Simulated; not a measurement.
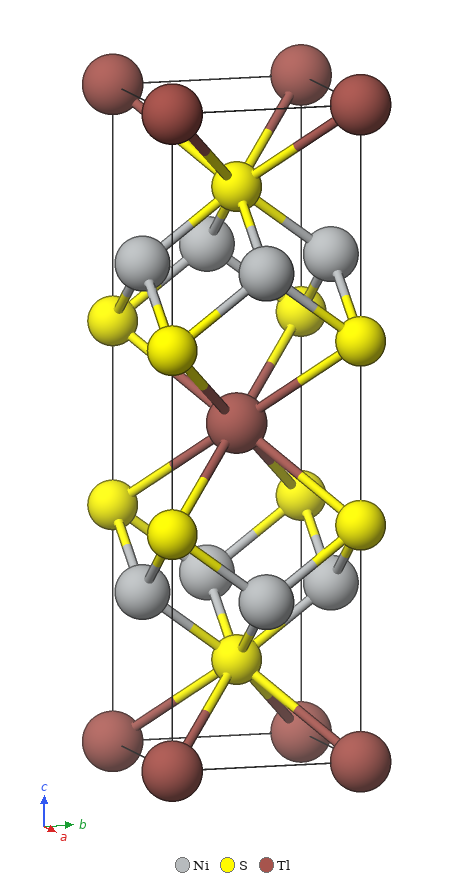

An orthographic ball-and-stick view of the structure, slightly off an axis. The conventional unit cell is outlined; an atom on or near a face, edge or corner is repeated at each equivalent position. Cell: a = 3.82 Å, b = 3.82 Å, c = 12.88 Å, α = 90.00°, β = 90.00°, γ = 90.00°.

Shown is a structure as deposited in the Crystallography Open Database, scaled to 102.6 % of the listed volume, as it stood before any relaxation. An electronic-structure calculation with the program was run on it.

> Characterise what is shown.

Its composition is TlNi$_{2}$S$_{2}$. It belongs to space group I4/mmm (No. 139) and has a body-centred tetragonal lattice. This arrangement goes by the name ThCr₂Si₂ type. There are 10 atoms in the cell: 2 Tl, 4 Ni, 4 S. About every Ni there are four S in a tetrahedral arrangement at about 2.4 Å. Each S is bonded to four Ni and four Tl (about 2.4 Å to Ni, 3.3 Å to Tl). Tl is coordinated by eight S in a cubic arrangement at about 3.3 Å. Some metal-metal contacts may not be counted. The bonds build a three-dimensional framework.

Results below were computed with DFT, PAW plane waves, r2SCAN+U; the settings were a basis cut at 500 eV, k-points about 0.33 Å⁻¹ apart, Fermi-Dirac smearing of 0.1 eV, U_eff = 2.70 eV on Ni d, collinear spins.

> Which atoms carry magnetic moments in this run, and how do they order?

The state reached is ferromagnetic. Sizes: Ni 1.2 μB; net moment 3.0 μB in the run's cell of 5 atoms.

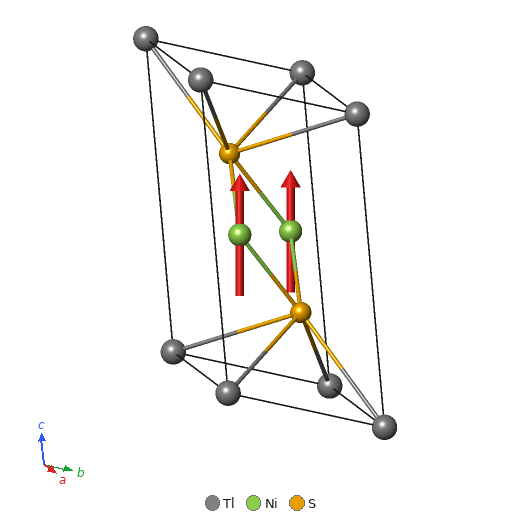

Site moments above 0.25 μB as arrows, small induced ones on non-metal atoms left out (red along the largest or up, blue against, purple across). The run's cell of 5 atoms is drawn in a reduced setting, so axes and origin can differ from the first picture.

> What is the band gap, if any?

No gap: in this calculation bands cross the Fermi level.

> List the Bader charges.

Tl +0.65 e; Ni +0.62 e; S -0.94 e.

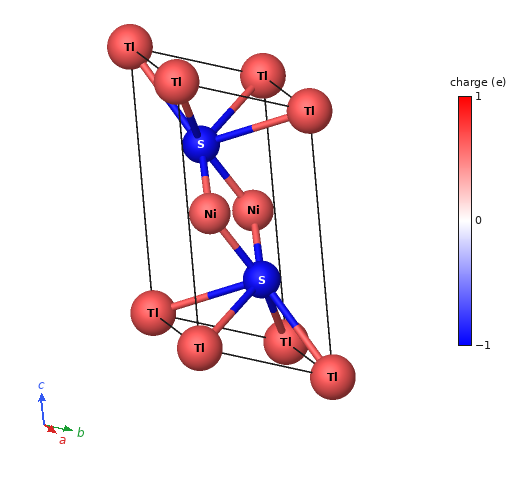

The atoms coloured by those charges. The run's cell of 5 atoms is drawn in a reduced setting, so axes and origin can differ from the first picture.

> Does the calculation find this structure at rest?

No. The largest force is 0.72 eV/Å, on S. The pressure is 0.6 GPa, so the cell would expand. The stress isn't hydrostatic: its largest component is 1.5 GPa in size.

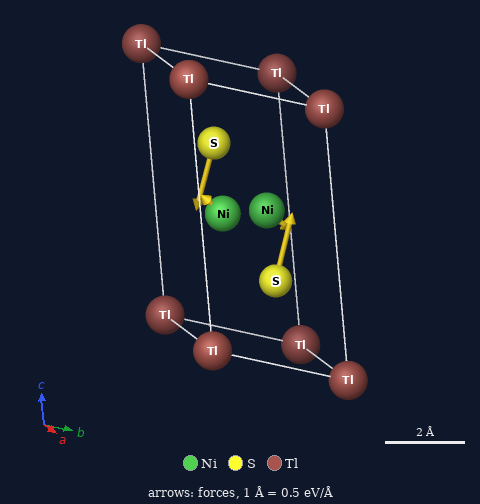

The forces as arrows. The run's cell of 5 atoms is drawn in a reduced setting, so axes and origin can differ from the first picture.

Time and hardware: the run behind this (5 atoms in its input) took 6.7 min on one thread (processor not recorded). The program was a development build.
